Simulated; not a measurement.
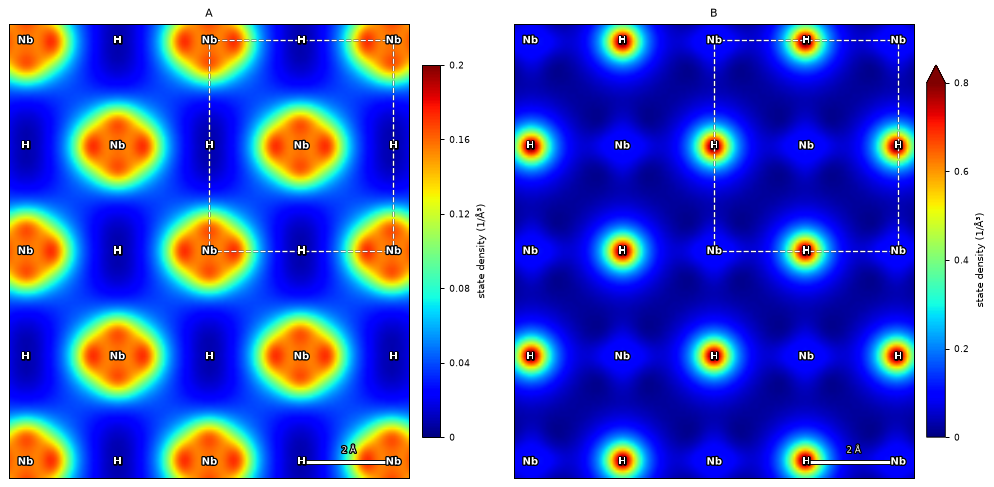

NbH: densities of the states in two energy windows, on the (110) plane of the conventional cell.

Space group I4/mmm; the calculation finds a residual pressure of about −3 GPa at this fixed cell. The cell comes from a database of computed structures, not from a measurement.

Level of theory: DFT r2SCAN, scalar-relativistic, plane waves, PAW.

The plotted fields are those of the smooth pseudo-waves, so they aren't physical inside the PAW spheres.

```yaml
crystal:
  lattice:
    - [3.21393, 0.00000, 0.00000]
    - [0.00000, 3.21393, 0.00000]
    - [0.00000, 0.00000, 3.96860]
  atoms:
    - { symbol: Nb, position: [0.00000, 0.00000, 0.00000] }
    - { symbol: Nb, position: [0.50000, 0.50000, 0.50000] }
    - { symbol: H, position: [0.00000, 0.00000, 0.50000] }
    - { symbol: H, position: [0.50000, 0.50000, 0.00000] }
```

Question: The windows, about the Fermi level, are −10.3 to −5.4 eV and −0.25 to +0.25 eV. Which panel shows which?

Answer: Panel A: −0.25 to +0.25 eV, the states at the Fermi level, mainly Nb 4d (95 %).
Panel B: −10.3 to −5.4 eV, a separate group of bands, mainly H 1s (50 %), Nb 4d (35 %) and Nb 5s (15 %).
The characters are Löwdin shares on a minimal set of atomic orbitals.

Cost of the run: 12 s on 1 thread of Arm Neoverse N1, on a shared host, peak memory 0.4 GiB.
